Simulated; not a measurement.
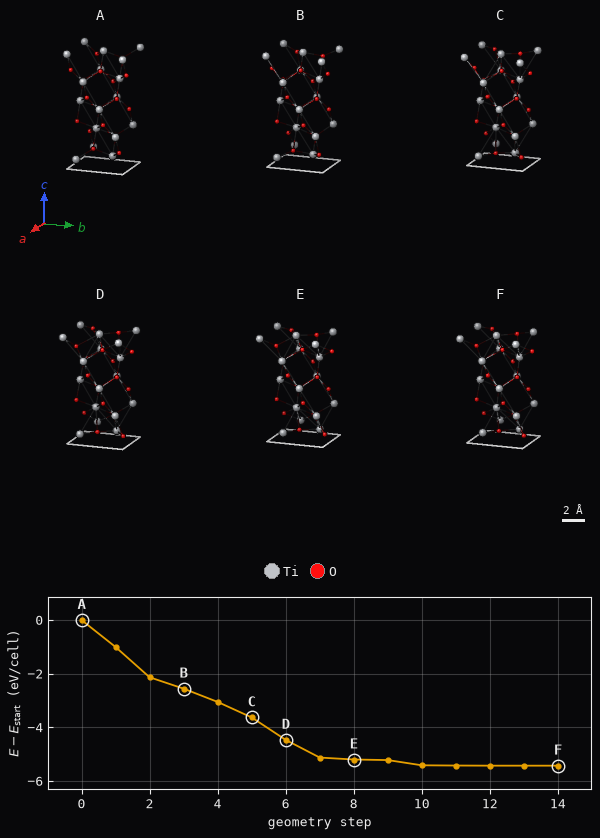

Frames of a relaxation of a slab of composition Ti5O8 (cut from the P4_2/mnm phase), marked on the history of the run. Style: ball-and-stick. Shown: the cell of the calculation, outlined in the plane, without the vacuum (origin shifted), slightly off an axis.

Case: (1 0 1) slab, atoms relaxed. The slab is the (1 0 1) face of TiO2.

All numbers below come from DFT PBEsol, scalar-relativistic, plane waves, PAW.

Input file:
```yaml
crystal:
  lattice:
    - [4.5912476174, 0.0, 0.0]
    - [0.0, 5.4513521812, 0.0]
    - [0.0, 0.0, 24.9011393118]
  atoms:
    - { symbol: Ti, position: [0.0, 0.7093375514, 0.3011910381] }
    - { symbol: Ti, position: [0.5, 0.2093375514, 0.3011910381] }
    - { symbol: O, position: [0.6955612555, 0.925287385, 0.3314536135] }
    - { symbol: O, position: [0.8044387445, 0.425287385, 0.3314536135] }
    - { symbol: O, position: [0.1955612555, 0.7027252693, 0.3703329437] }
    - { symbol: O, position: [0.3044387445, 0.2027252693, 0.3703329437] }
    - { symbol: Ti, position: [0.0, 0.4186751028, 0.4005955191] }
    - { symbol: Ti, position: [0.5, 0.9186751028, 0.4005955191] }
    - { symbol: O, position: [0.6955612555, 0.6346249364, 0.4308580944] }
    - { symbol: O, position: [0.8044387445, 0.1346249364, 0.4308580944] }
    - { symbol: O, position: [0.1955612555, 0.4120628207, 0.4697374246] }
    - { symbol: O, position: [0.3044387445, 0.9120628207, 0.4697374246] }
    - { symbol: Ti, position: [0.0, 0.1280126543, 0.5] }
    - { symbol: Ti, position: [0.5, 0.6280126543, 0.5] }
    - { symbol: O, position: [0.6955612555, 0.3439624879, 0.5302625754] }
    - { symbol: O, position: [0.8044387445, 0.8439624879, 0.5302625754] }
    - { symbol: O, position: [0.1955612555, 0.1214003721, 0.5691419056] }
    - { symbol: O, position: [0.3044387445, 0.6214003721, 0.5691419056] }
    - { symbol: Ti, position: [0.0, 0.8373502057, 0.5994044809] }
    - { symbol: Ti, position: [0.5, 0.3373502057, 0.5994044809] }
    - { symbol: O, position: [0.6955612555, 0.0533000393, 0.6296670563] }
    - { symbol: O, position: [0.8044387445, 0.5533000393, 0.6296670563] }
    - { symbol: O, position: [0.1955612555, 0.8307379235, 0.6685463865] }
    - { symbol: O, position: [0.3044387445, 0.3307379235, 0.6685463865] }
    - { symbol: Ti, position: [0.0, 0.5466877571, 0.6988089619] }
    - { symbol: Ti, position: [0.5, 0.0466877571, 0.6988089619] }
basis:
  ecutwfc: 420
kpoints:
  mp_grid: { grid: [6, 5, 1] }
hamiltonian:
  xc: pbesol
scf:
  occupations: { method: gaussian, width: 0.05 }
output:
  forces: true
  eigenvalues: true
  write_density: true
  write_potential: true
  elf: true
  volumetric_format: npy
relax:
  adjacent_minimum: "off"
  f_tol: 0.02
  max_steps: 60
efield:
  axis: 3
  dipole_correction: true
  ramp_width: 0.04
```

Run as
```bash
dft run input.yaml --threads 4 --pin off --max-ram 10240MiB --backend cpu --events-out ev --progress --plain --runs-dir out
```

What happens along the run?

The largest moves, 0.91 Å, are those of Ti1, Ti2, Ti25 and Ti26. Ti26 goes at 48° to the normal (−c side). By element the largest moves are Ti 0.91 Å, O 0.65 Å. The cell doesn't change. Some distances before and after: O21–Ti25 3.486 → 2.060 Å, Ti19–Ti26 3.564 → 2.943 Å, Ti19–Ti26 (another image) 3.564 → 3.061 Å, O3–Ti8 1.942 → 2.152 Å. New near contacts form, among them: O21–Ti25 (3.49 → 2.06 Å), O22–Ti26 (3.49 → 2.06 Å), Ti1–O6 (3.49 → 2.06 Å), Ti2–O5 (3.49 → 2.06 Å). Among the angles between lasting bonds that change: O4–Ti2–O6 90.0° → 156.0°, Ti2–O4–Ti7 130.8° → 94.3°, Ti1–O5–Ti8 130.8° → 96.3°. Over 14 geometry steps the energy falls by 5.428 eV per cell of the calculation. Largest force component: 2.6 eV/Å at the start, 0.013 eV/Å at the end. The run took 13 min on 4 threads of Arm Neoverse V1 (shared host), peak memory 2.2 GiB. From step 0 to 3: O atoms move most (0.21 Å), energy −2.557 eV per cell of the calculation. From step 3 to 5: O atoms move most (0.33 Å), energy −1.072 eV per cell of the calculation. From step 5 to 6: Ti atoms move most (0.20 Å), energy −0.837 eV per cell of the calculation. From step 6 to 8: Ti atoms move most (0.36 Å), energy −0.732 eV per cell of the calculation. From step 8 to 14: O atoms move most (0.14 Å), energy −0.229 eV per cell of the calculation.
